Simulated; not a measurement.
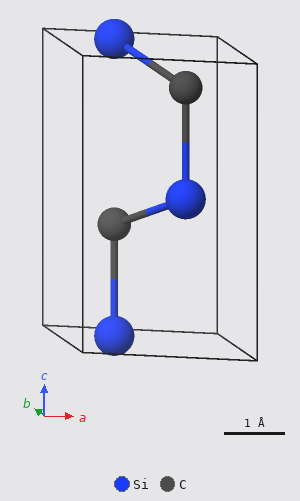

Normal modes of a crystal of SiC, at the zone centre. Style: ball-and-stick. Shown: the cell of the calculation, slightly off an axis.

These are results of DFT PBEsol, scalar-relativistic, plane waves, PAW, not measurements.

Input
```yaml
crystal:
  lattice:
    - [3.0759438464, 0.0, 0.0]
    - [-1.5379719232, 2.6638455116, 0.0]
    - [0.0, 0.0, 5.0477648899]
  atoms:
    - { symbol: Si, position: [0.3333333333, 0.6666666667, 0.0045894448] }
    - { symbol: Si, position: [0.6666666667, 0.3333333333, 0.5045894448] }
    - { symbol: C, position: [0.3333333333, 0.6666666667, 0.3804105552] }
    - { symbol: C, position: [0.6666666667, 0.3333333333, 0.8804105552] }
basis:
  ecutwfc: 420
kpoints:
  mp_grid: { grid: [12, 12, 6] }
hamiltonian:
  xc: pbesol
scf:
  occupations: { method: fixed }
output:
  eigenvalues: true
phonons:
  method: dfpt
  dielectric: true
  rigid_motions: translations
  raman: true
  eigenvectors: true
```

Command:
```bash
dft run input.yaml --threads 1 --pin off --max-ram 4096MiB --backend cpu --events-out ev --progress --plain --runs-dir out
```

Frequencies are those without the non-analytic (LO–TO) term.

Give the spectrum at this point.

The calculation's cell holds 4 atoms, so there are 9 optical modes, in 6 levels. The optical modes span 2E₂ + 2B₁ + A₁ + E₁. No level is unstable.

```json
{"level": "1", "symmetry": "E₂", "frequency (cm⁻¹)": "253", "activity": "Raman-active"}
{"level": "2", "symmetry": "B₁", "frequency (cm⁻¹)": "591", "activity": "silent"}
{"level": "3", "symmetry": "E₂", "frequency (cm⁻¹)": "757", "activity": "Raman-active"}
{"level": "4", "symmetry": "A₁", "frequency (cm⁻¹)": "761", "activity": "infrared- and Raman-active"}
{"level": "5", "symmetry": "E₁", "frequency (cm⁻¹)": "790", "activity": "infrared- and Raman-active"}
{"level": "6", "symmetry": "B₁", "frequency (cm⁻¹)": "826", "activity": "silent"}
```

The displacement patterns (one member of each degenerate set):

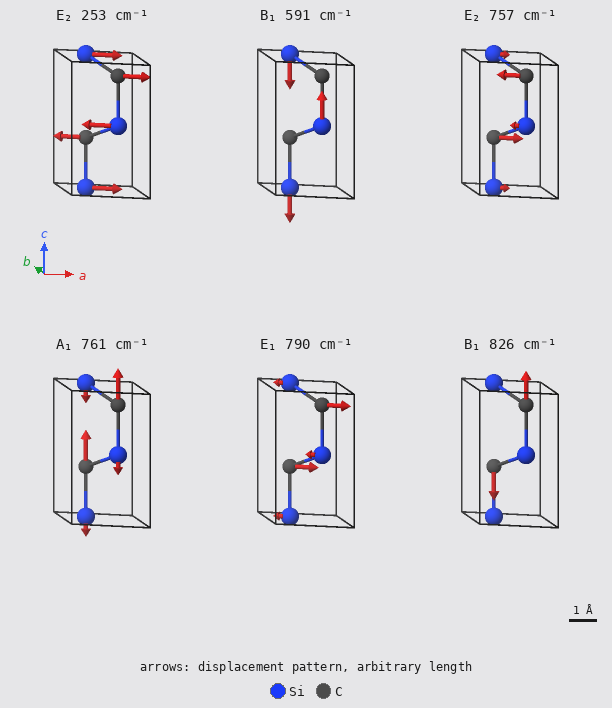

Timing: the PBEsol phonon run behind this needed 9.6 min of wall time on one thread of AMD EPYC 7R43 (Zen 3), with a peak memory of 1.6 GiB. The host was shared, and the program was a development build.
